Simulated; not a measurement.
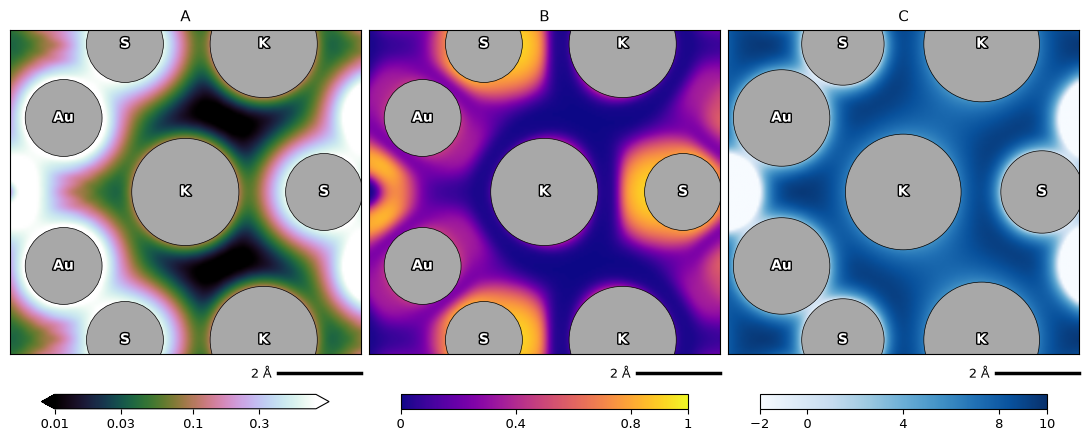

KAuS: 3 fields on the (100) plane of the conventional cell, with unlabelled colour scales. Grey discs cover the atomic cores.

Space group Cmcm.

Method: DFT PBE, scalar-relativistic, plane waves, PAW.

Question: The panels show electron localisation function, electrostatic potential energy of an electron and valence pseudo-density in some order. Assign them.

Answer: Panel A: valence pseudo-density. Panel B: electron localisation function. Panel C: electrostatic potential energy of an electron (low next to the atoms, rising into the space between them). From the grid: Au–S (2.33 Å): ρ at the midpoint is about 0.72 e/Å³; the ELF peaks at about 0.85 in the valence shell of S, 0.8 Å from its nucleus, and is about 0.40 at the midpoint. K–S (3.36 Å): the density is about 0.07 e/Å³ at the midpoint; the ELF peaks at about 0.90 in the valence shell of S, 0.9 Å from its nucleus, and drops to about 0.05 between the two atoms; a closed-shell, largely ionic contact.

Cost: a run of the PBE cell relaxation behind this (6 atoms in its input) took 24 s on 4 threads (processor not recorded). Command: `dft run input.yaml --threads 4 --pin off --max-ram 9216MiB --backend cpu --events-out ev --progress --plain --runs-dir out`. The program was a development build.
